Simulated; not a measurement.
Input of the run:

```
crystal:
  lattice:
    - [3.288, 0.0, 0.0]
    - [0.0, 3.288, 0.0]
    - [0.0, 0.0, 3.313]
  atoms:
    - { symbol: Mn, position: [0.5, 0.5, 0.5], spin: 4.0 }
    - { symbol: Hg, position: [0.0, 0.0, 0.0] }
magnetization:
  spin_polarized: true
kpoints:
  mp_grid: { grid: [10, 10, 10] }
  band_path:
    path:
      - [0.0, 0.0, 0.0]
      - [0.0, 0.5, 0.0]
      - [0.5, 0.5, 0.0]
      - [0.0, 0.0, 0.0]
      - [0.0, 0.0, 0.5]
      - [0.0, 0.5, 0.5]
      - [0.5, 0.5, 0.5]
      - [0.0, 0.0, 0.5]
      - [0.0, 0.5, 0.0]
    npoints: 8
scf:
  occupations: { method: fermi_dirac, width: 0.05 }
hamiltonian:
  xc: pbe
  pseudopotentials: { kind: all_electron, lapw: { basis_error: 0.0005 } }
output:
  forces: true
  stress: true
  eigenvalues: true
  populations: true
  dos: { projected: true, de: 0.2, e_range: [-14, 8] }
```

What does the calculation give for the electronic structure? The path is Γ–X–M–Γ–Z–R–A–Z–X.

A metal: 2 spin-up and 2 spin-down bands cross the Fermi level along this path. Bands cross the Fermi level on every line of the path. At Z the nearest levels lie 0.11 eV below and 0.41 eV above the Fermi level. The density of states at the Fermi level is about 1.5 per eV and cell (mean within 0.25 eV), or 0.75 per atom.

Spin-orbit coupling is left out, which matters for Hg.

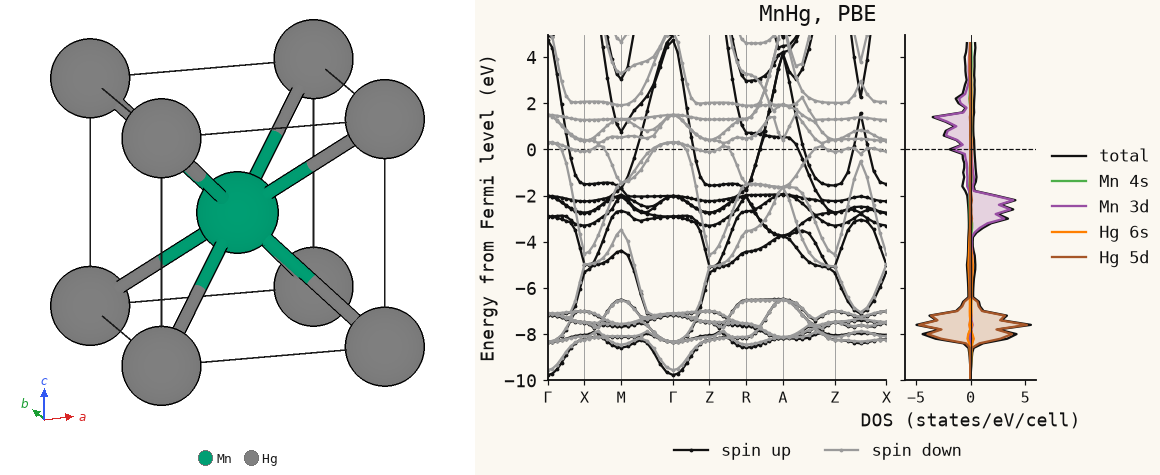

Band structure and density of states, beside the structure. Energies are counted from the Fermi level. The path runs straight from each named point to the next. The partial curves are projected on atomic shells. Spin-down states are drawn negative.

The run behind this (2 atoms in its input) took 67 s of wall time on one thread (processor not recorded). The program was a development build.
